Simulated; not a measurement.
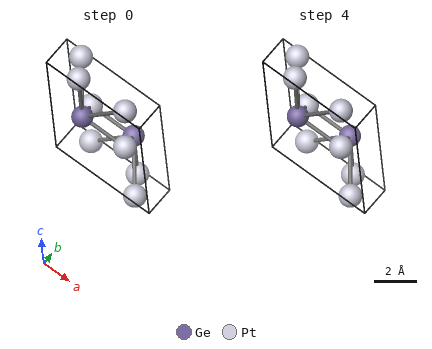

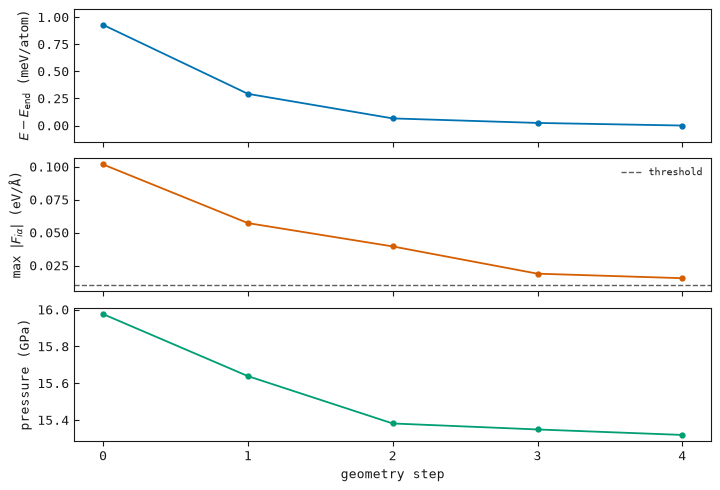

First and last geometry of a relaxation of a crystal of GePt₃ (set up in C2/m), with the history of the run. Style: ball-and-stick. Shown: the cell of the calculation, slightly off an axis.

Case: volume × 0.94, shape and atoms relaxed.

These are results of DFT r2SCAN, scalar-relativistic, plane waves, PAW, not measurements.

Input file:
```yaml
crystal:
  lattice:
    - [3.8697092666, -3.8620650677, 0.0590982088]
    - [3.8697092666, 3.8620650677, 0.0590982088]
    - [-3.8017259961, 0.0, 3.8087254861]
  atoms:
    - { symbol: Ge, position: [0.273379064, 0.273379064, 0.4975235626] }
    - { symbol: Ge, position: [0.726620936, 0.726620936, 0.5024764374] }
    - { symbol: Pt, position: [0.266644023, 0.733355977, 0.5] }
    - { symbol: Pt, position: [0.733355977, 0.266644023, 0.5] }
    - { symbol: Pt, position: [0.7206439177, 0.7206439177, 0.0513771764] }
    - { symbol: Pt, position: [0.2793560823, 0.2793560823, 0.9486228236] }
    - { symbol: Pt, position: [0.8034238577, 0.1965761423, 0.0] }
    - { symbol: Pt, position: [0.1965761423, 0.8034238577, 0.0] }
basis:
  ecutwfc: 500
kpoints:
  mp_grid: { grid: [8, 8, 10] }
hamiltonian:
  xc: r2scan
scf:
  occupations: { method: gaussian, width: 0.1 }
output:
  forces: true
  stress: true
  eigenvalues: true
relax:
  adjacent_minimum: "off"
  f_tol: 0.01
  max_steps: 30
  cell: { stress_tol: 0.1, fix: [volume] }
```

Launched with:
```bash
dft run input.yaml --threads 2 --pin off --max-ram 5120MiB --backend cpu --events-out ev --progress --plain --runs-dir out
```

Question: Did the run converge, and what did it change?

Answer: The run was cut off at its time limit before it had confirmed the relaxation, so the last structure need not be the relaxed one. The largest moves relative to the cell, 0.035 Å, are those of Ge1 and Ge2. Ge1 goes along [−1 −1 0]. Largest moves by element: Ge 0.035 Å, Pt 0.030 Å. The drawn cell changes at constant volume: a = b 5.468 → 5.451 Å (−0.3 %), c 5.381 → 5.404 Å (+0.4 %). Near-neighbour distances that change, for instance: Ge1–Pt3 2.960 → 2.918 Å, Ge1–Pt5 3.127 → 3.094 Å, Ge1–Pt3 (another image) 2.509 → 2.534 Å, Ge1–Pt6 2.396 → 2.410 Å. Bond angles that change, for instance: Ge1–Pt6–Ge2 99.8° → 97.6°, Ge2–Pt6–Ge2 156.4° → 158.4°. The space group stays C2/m (No. 12). After 4 geometry steps the energy has fallen by 0.9 meV per atom. Largest force component: 0.1 eV/Å at the start, 0.015 eV/Å at the end. Pressure: 15.98 GPa at the start and 15.32 GPa at the end.

Run time: the r2SCAN fixed-volume relaxation behind this (8 atoms in its input) was stopped at its time limit after 5.1 min of wall time on 2 threads of virtual AMD Turin (Zen 5), with a peak memory of 1.8 GiB. The host was shared, so the time is rough. The program was a development build.
